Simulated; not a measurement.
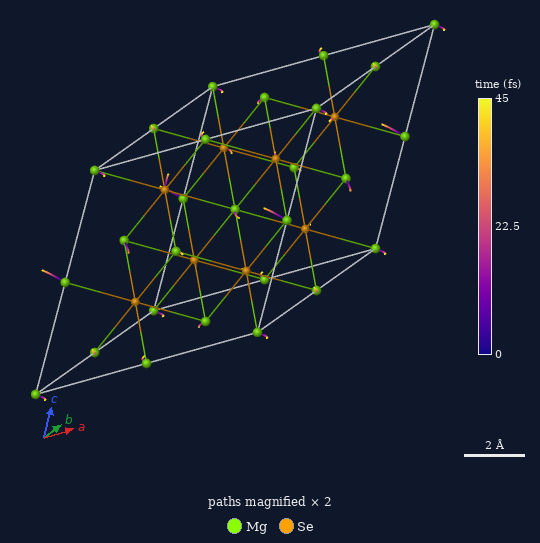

Molecular dynamics of a 16-atom cell of MgSe (built on the measured structure type), 45 fs long. Lines trace each atom's path, coloured by time; spheres stand at the starting positions. The excursions are magnified 2 times. Seen from a free direction in the reduced simulation cell.

All numbers below come from DFT, r2SCAN, plane waves, PAW. Settings: plane-wave cutoff 500 eV; k-point mesh 2 × 2 × 2; Fermi-Dirac smearing 0.069 eV; constant energy (NVE); velocities drawn for 800 K; time step 1.5 fs.

Question: How do the atoms move?

Answer: Root-mean-square distances from the starting positions over the second half, with the common drift of all atoms taken out: Mg 0.23 Å, Se 0.13 Å. The run lasts only 45 fs, too short to tell vibration from diffusion. The mean temperature in the second half is 290 K (standard deviation 50 K). The first frame carries almost no forces, so kinetic energy first flows into potential energy: the temperature drops from 800 to 248 K within 38 fs, and without a thermostat its mean stays below the start. The potential energy still changes at the end, so equilibrium isn't shown. The potential energy in the second half lies on average 61.9 meV per atom above the first frame. The total energy stays between 0 and 0.063 meV per atom of its start. A straight-line fit has a slope that amounts to +0.059 meV per atom over 45 fs (0.1 % of the mean kinetic energy), and the ripple about it is under 0.1 % of the kinetic energy's fluctuation. With a drift under 2 % and a ripple under 7 %, the integration is accurate.

Run time: the r2SCAN dynamics run behind this (16 atoms in its input) needed 4.5 min of wall time on 4 threads of Arm Neoverse V1, with a peak memory of 2.2 GiB. The command was `dft run input.yaml --threads 4 --pin off --max-ram 3686MiB --backend cpu --events-out ev --progress --plain --runs-dir out`. The host was shared, so the time is rough. The program was a development build.
